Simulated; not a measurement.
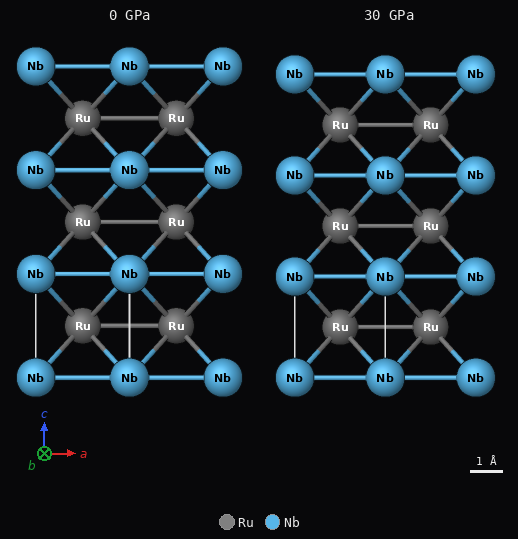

Solid NbRu (set up in P4/mmm), relaxed (cell and atoms) at several target pressures. The picture shows the first and the last member. Style: ball-and-stick. Shown: the cell of the calculation, repeated 2 × 1 × 3 with one cell outlined, along the b axis.

Computed with an electronic-structure code: LDA, built-in PAW. Settings: plane-wave cutoff 420 eV; k-point mesh 9 × 9 × 8; occupations fermi-dirac; smearing width 0.05 eV; no spin polarisation; cell and atoms relaxed; force threshold 0.01 eV/Å.

```
pressure (GPa)  volume (Å³/atom)  a (Å)  c (Å)
             0            15.188  3.015  3.341
             2            15.078  3.008  3.334
             5                 ?      ?      ?
            10            14.670  2.980  3.303
            20            14.227  2.947  3.277
            30            13.843  2.916  3.256
```

**One row is withheld. What does the calculation give there?**

Murnaghan's form V = V₀(1 + B′P/B₀)^(−1/B′), with V₀ = 15.188 Å³ from the row at zero pressure, fits the other rows with B₀ = 269 GPa and B′ = 3.83 (largest miss 0.002 Å³). At 5 GPa it gives 15.188 × (1 + 3.83 × 5/269)^(−1/3.83) = 14.918 Å³ per atom. The calculation gives 14.918 Å³/atom (a = 2.997 Å, c = 3.321 Å). The estimate is right to the digits shown. From the first member to the last: Ru–Ru 3.015 → 2.916 Å, Nb–Nb 3.015 → 2.916 Å, Nb–Nb 3.341 → 3.256 Å.

The whole series:

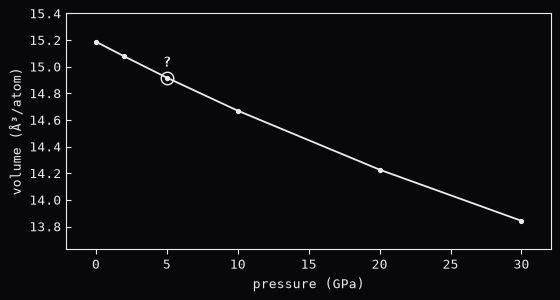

Whether another phase lies lower wasn't checked.

Timing: 6 timed runs behind this (LDA cell relaxation; inputs of 2 atoms) needed 6.1 to 7.9 s of wall time each (median 7.5 s), on 2 threads of Arm Neoverse V2. Launch command: `dft run input.yaml --threads 2 --pin off --max-ram 5632MiB --backend cpu --events-out ev --progress --plain --runs-dir out`. The hosts were shared, so the times are rough. The program was a development build.
